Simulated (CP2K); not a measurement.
# SiTe2 (P-3m1) in CP2K: settings compared

The runs below take SiTe2 through single point, with PBEsol, PBE, LDA.

Everything below comes from runs of CP2K 2026.2. Logs are shortened: lines on timing, memory, paths and dates and some standing lists are left out, and cuts for length are marked.

## Step 1: The crystal as given

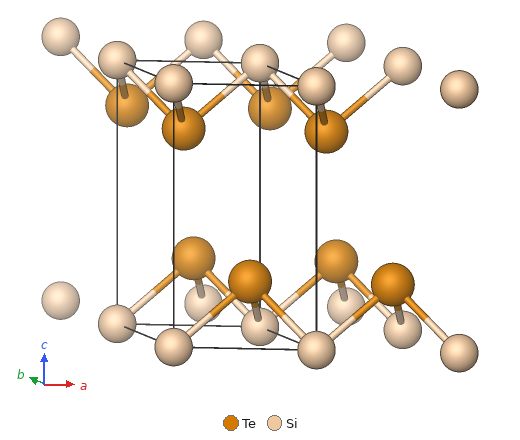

The structure, seen slightly off an axis (tellurium orange, silicon light orange).

The cell comes from a database or a generator and needn't be the stable form of this composition.

## Step 2: Single point, PBEsol

File site2_scf.inp:

```
&GLOBAL
  PROJECT site2_scf
  RUN_TYPE ENERGY_FORCE
  PRINT_LEVEL LOW
&END GLOBAL
&FORCE_EVAL
  METHOD QS
  STRESS_TENSOR ANALYTICAL
  &DFT
    BASIS_SET_FILE_NAME BASIS_MOLOPT_UZH
    POTENTIAL_FILE_NAME POTENTIAL_UZH
    &MGRID
      CUTOFF 450
      REL_CUTOFF 60
      NGRIDS 4
    &END MGRID
    &QS
      METHOD GPW
      EPS_DEFAULT 1.0E-10
    &END QS
    &KPOINTS
      SCHEME MONKHORST-PACK 8 8 4
      GAMMA_CENTERED T
      SYMMETRY T
      SYMMETRY_BACKEND SPGLIB
    &END KPOINTS
    &SCF
      SCF_GUESS ATOMIC
      EPS_SCF 1.0E-6
      MAX_SCF 100
      ADDED_MOS 12
      CHOLESKY OFF
      EPS_EIGVAL 1.0E-7
      &DIAGONALIZATION ON
        ALGORITHM STANDARD
      &END DIAGONALIZATION
      &MIXING ON
        METHOD BROYDEN_MIXING
        ALPHA 0.4
        BETA 1.5
        NBUFFER 8
      &END MIXING
      &SMEAR ON
        METHOD GAUSSIAN
        SIGMA [eV] 0.02
      &END SMEAR
    &END SCF
    &XC
      &XC_FUNCTIONAL
        &GGA_X_PBE_SOL
        &END GGA_X_PBE_SOL
        &GGA_C_PBE_SOL
        &END GGA_C_PBE_SOL
      &END XC_FUNCTIONAL
    &END XC
    &PRINT
      &KPOINTS ON
      &END KPOINTS
      &MULLIKEN ON
      &END MULLIKEN
      &MO ON
        ENERGIES T
        OCCUPATION_NUMBERS T
        &EACH
          QS_SCF 0
        &END EACH
        ADD_LAST NUMERIC
      &END MO
      &E_DENSITY_CUBE ON
        STRIDE 1
      &END E_DENSITY_CUBE
      &V_HARTREE_CUBE ON
        STRIDE 1
      &END V_HARTREE_CUBE
      &ELF_CUBE ON
        STRIDE 1
      &END ELF_CUBE
    &END PRINT
  &END DFT
  &SUBSYS
    &CELL
      A 3.8004703723 0.0000000000 0.0000000000
      B -1.9002351861 3.2913038887 0.0000000000
      C 0.0000000000 0.0000000000 7.0790864000
      PERIODIC XYZ
    &END CELL
    &COORD
      SCALED
      Te  0.6666666667 0.3333333333 0.2265916000
      Te  0.3333333333 0.6666666667 0.7734084000
      Si  0.0000000000 0.0000000000 0.0000000000
    &END COORD
    &KIND Te
      BASIS_SET TZVP-MOLOPT-PBE-GTH-q6
      POTENTIAL GTH-PBE-q6
    &END KIND
    &KIND Si
      BASIS_SET TZVP-MOLOPT-PBE-GTH-q4
      POTENTIAL GTH-PBE-q4
    &END KIND
    &PRINT
      &ATOMIC_COORDINATES ON
      &END ATOMIC_COORDINATES
      &CELL ON
      &END CELL
    &END PRINT
  &END SUBSYS
  &PRINT
    &FORCES ON
    &END FORCES
    &STRESS_TENSOR ON
    &END STRESS_TENSOR
  &END PRINT
&END FORCE_EVAL
```

Potentials or basis: POTENTIAL_UZH Te GTH-PBE-q6, Si GTH-PBE-q4; TZVP-MOLOPT-PBE-GTH basis.

Command:

```sh
OMP_NUM_THREADS=1 cp2k.psmp -i site2_scf.inp -o site2_scf.out
```

site2_scf.out:

```text

 CP2K| version string:                                       CP2K version 2026.2
 CP2K| Input file name                                             site2_scf.inp

 GLOBAL| Force Environment number                                              1
 GLOBAL| Basis set file name                                    BASIS_MOLOPT_UZH
 GLOBAL| Potential file name                                       POTENTIAL_UZH
 GLOBAL| MM Potential file name                                     MM_POTENTIAL
 GLOBAL| Coordinate file name                                      __STD_INPUT__
 GLOBAL| Method name                                                        CP2K
 GLOBAL| Project name                                                  site2_scf
 GLOBAL| Run type                                                   ENERGY_FORCE
 GLOBAL| FFT library                                                       FFTW3
 GLOBAL| Diagonalization library                                       ScaLAPACK
 GLOBAL| Cholesky decomposition library                                ScaLAPACK
 GLOBAL| DGEMM library                                                      BLAS
 GLOBAL| Direct generalized diagonalization requested                          F
 GLOBAL| Matrix multiplication library                                 ScaLAPACK
 GLOBAL| Global print level                                                  LOW
 GLOBAL| Total number of message passing processes                             1
 GLOBAL| Number of threads for this process                                    1
 GLOBAL| CPU model name                                                  UNKNOWN

 CELL| Volume [angstrom^3]:                                            88.548773
 CELL| Vector a [angstrom]:       3.800     0.000     0.000   |a| =     3.800470
 CELL| Vector b [angstrom]:      -1.900     3.291     0.000   |b| =     3.800470
 CELL| Vector c [angstrom]:       0.000     0.000     7.079   |c| =     7.079086
 CELL| Angle (b,c), alpha [degree]:                                    90.000000
 CELL| Angle (a,c), beta  [degree]:                                    90.000000
 CELL| Angle (a,b), gamma [degree]:                                   120.000000
 CELL| Numerically orthorhombic:                                              NO
 CELL| Periodicity                                                           XYZ

 CELL_REF| Volume [angstrom^3]:                                        88.548773
 CELL_REF| Vector a [angstrom     3.800     0.000     0.000   |a| =     3.800470
 CELL_REF| Vector b [angstrom    -1.900     3.291     0.000   |b| =     3.800470
 CELL_REF| Vector c [angstrom     0.000     0.000     7.079   |c| =     7.079086
 CELL_REF| Angle (b,c), alpha [degree]:                                90.000000
 CELL_REF| Angle (a,c), beta  [degree]:                                90.000000
 CELL_REF| Angle (a,b), gamma [degree]:                               120.000000
 CELL_REF| Numerically orthorhombic:                                          NO
 CELL_REF| Periodicity                                                       XYZ

[... 9 lines left out ...]

  Total number of            - Atomic kinds:                                   2
                             - Atoms:                                          3
                             - Shell sets:                                     3
                             - Shells:                                        21
                             - Primitive Cartesian functions:                 12
                             - Cartesian basis functions:                     54
                             - Spherical basis functions:                     51

  Maximum angular momentum of- Orbital basis functions:                        2
                             - Local part of the GTH pseudopotential:          0
                             - Non-local part of the GTH pseudopotential:      4

 MODULE QUICKSTEP: ATOMIC COORDINATES IN ANGSTROM

[... 31 lines left out ...]
    10 Broy./Diag. 0.40E+00    1.0     0.00000938       -20.2154903199 -4.16E-05
    11 Broy./Diag. 0.40E+00    1.0     0.00000140       -20.2154901782  1.42E-07
    12 Broy./Diag. 0.40E+00    1.0     0.00000353       -20.2154757656  1.44E-05
    13 Broy./Diag. 0.40E+00    1.0     0.00000051       -20.2154712438  4.52E-06

  *** SCF run converged in    13 steps ***

  Electronic density on regular grids:        -16.0000000000       -0.0000000000
  Core density on regular grids:               15.9999999959       -0.0000000041
  Total charge density on r-space grids:       -0.0000000041
  Total charge density g-space grids:          -0.0000000041

  Overlap energy of the core charge distribution:               0.00000000003651
  Self energy of the core charge distribution:                -45.58159555195012
  Core Hamiltonian energy:                                      9.25634747906164
  Hartree energy:                                              20.88849269549797
  Exchange-correlation energy:                                 -4.77870829562262
  Smearing free energy correction:                             -0.00000757087479
  Fermi energy:                                                 0.16052007319512

  Total energy:                                               -20.21547124384870
  Total energy (extrapolated to sigma->0):                    -20.21546745841130

 MO| EIGENVALUES AND OCCUPATION NUMBERS FOR K POINT 1
 MO|
 MO|  Index      Eigenvalue [a.u.]        Eigenvalue [eV]             Occupation
 MO|      1              -0.235393              -6.405372               2.000000
 MO|      2              -0.228063              -6.205912               2.000000
 MO|      3              -0.137822              -3.750338               2.000000
 MO|      4              -0.019276              -0.524538               2.000000
 MO|      5              -0.004545              -0.123671               2.000000
 MO|      6               0.020530               0.558654               2.000000
[... 363 lines left out ...]
 MO|     19               0.637939              17.359207               0.000000
 MO|     20               0.672126              18.289477               0.000000
 MO| Sum:                                                              16.000000
 MO| E(Fermi):            0.160520 a.u.          4.367973 eV
 MO| Band gap:            0.072230 a.u.          1.965471 eV

 [... the levels of further k-points ...]

 The electron density is written in Cube    file format to the file:

 site2_scf-ELECTRON_DENSITY-1_0.cube

 !-----------------------------------------------------------------------------!
                     Mulliken Population Analysis

 #  Atom  Element  Kind  Atomic population                           Net charge
       1     Te       1          5.900971                              0.099029
       2     Te       1          5.900971                              0.099029
       3     Si       2          4.198058                             -0.198058
 # Total charge                             16.000000                 -0.000000

 !-----------------------------------------------------------------------------!

               ----- ELF is computed on the real space grid -----

 ELF is written in Cube    file format to the file:

 site2_scf-ELF_S1-1_0.cube

 ENERGY| Total FORCE_EVAL ( QS ) energy [hartree]            -20.215471508232621

 FORCES| Atomic forces [hartree/bohr]
 FORCES|   Atom     x               y               z               |f|
 FORCES|      1 -7.37011088E-09  3.01119415E-09  8.45478506E-03   8.45478506E-03
 FORCES|      2  6.55711478E-09 -8.61950905E-09 -8.45474551E-03   8.45474551E-03
 FORCES|      3  8.70977802E-10  5.44669348E-09 -3.94888529E-08   3.98722281E-08
 FORCES| Sum     5.79817011E-11 -1.61621419E-10  6.44650047E-11
 FORCES| Total atomic force                                       1.83409645E-10

 STRESS| Analytical stress tensor [bar]
 STRESS|                        x                   y                   z
 STRESS|      x       -3.89460962284E+03   1.31112262426E-02  -2.50121665797E-02
 STRESS|      y        1.31112262426E-02  -3.89467105153E+03   5.97071369744E-02
 STRESS|      z       -2.50121665797E-02   5.97071369744E-02   1.46121454399E+04
 STRESS| 1/3 Trace                                             2.27428825519E+03
 STRESS| Determinant                                           2.21640285744E+11

 STRESS| Eigenvectors and eigenvalues of the analytical stress tensor [bar]
 STRESS|                        1                   2                   3
 STRESS| Eigenvalues  -3.89467373314E+03  -3.89460694146E+03   1.46121454402E+04
 STRESS|      x          -0.200363978492      0.979721529885     -0.000001351513
 STRESS|      y           0.979721529880      0.200363978495      0.000003226223
 STRESS|      z          -0.000003431595      0.000000677688      0.999999999994
```

It took 17 s on 1 thread of Arm Neoverse V1, shared host; peak memory 0.34 GiB.

What came out:

* Free energy: -550.0910 eV
* Pressure: 0.2 GPa
* Largest force: 0.435 eV/Å
* Band gap on the k mesh: none (metal or under the smearing width)
* Mulliken charges: Te +0.10; Si -0.20 e

Forces in eV/Å, atoms in the order of the input:
```
Te   0.000  0.000  0.435
Te   0.000  0.000 -0.435
Si   0.000  0.000  0.000
```

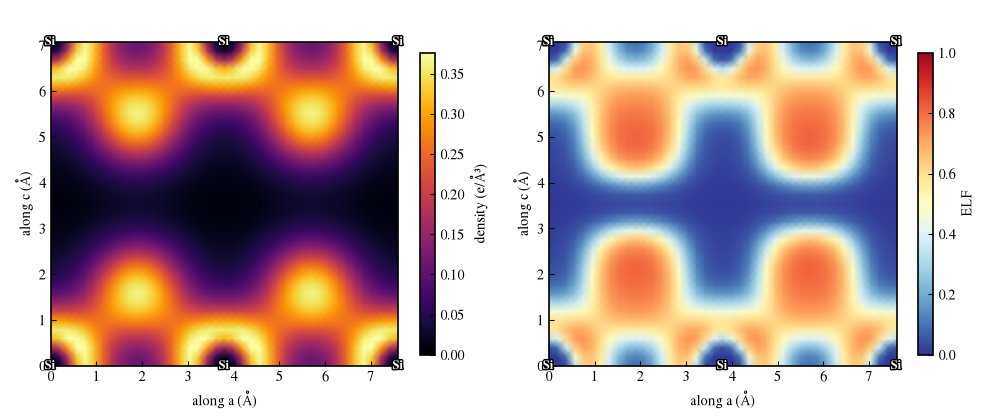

Density (left) and ELF (right) in the ac plane at y = 0.000 (fractional), which holds Si. Only atoms in the plane are labelled.

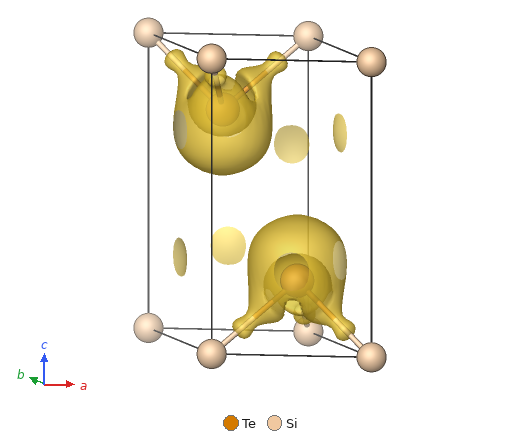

Surface of ELF = 0.78, just under the lower of the main maxima, in one cell; it is cut at the cell's faces.

The highest ELF values outside the cores: 0.93 beside Te, off the lines to its neighbours, 1.2 Å from Te; 0.84 on the Te–Si line, 1.0 Å from Te; 0.81 on the Si–Te line, 1.0 Å from Si.

Caveat: Mulliken charges move with the basis; the potentials were made for another functional, which shifts forces and pressure; this functional lacks dispersion, which binds the layers, so the pressure and a relaxed spacing across them are unreliable; the basis of atomic orbitals isn't converged, which shifts pressures, moduli and gaps. Spin-orbit coupling is left out, which matters for the levels of Te.

(Continued in part 2 of 2.)
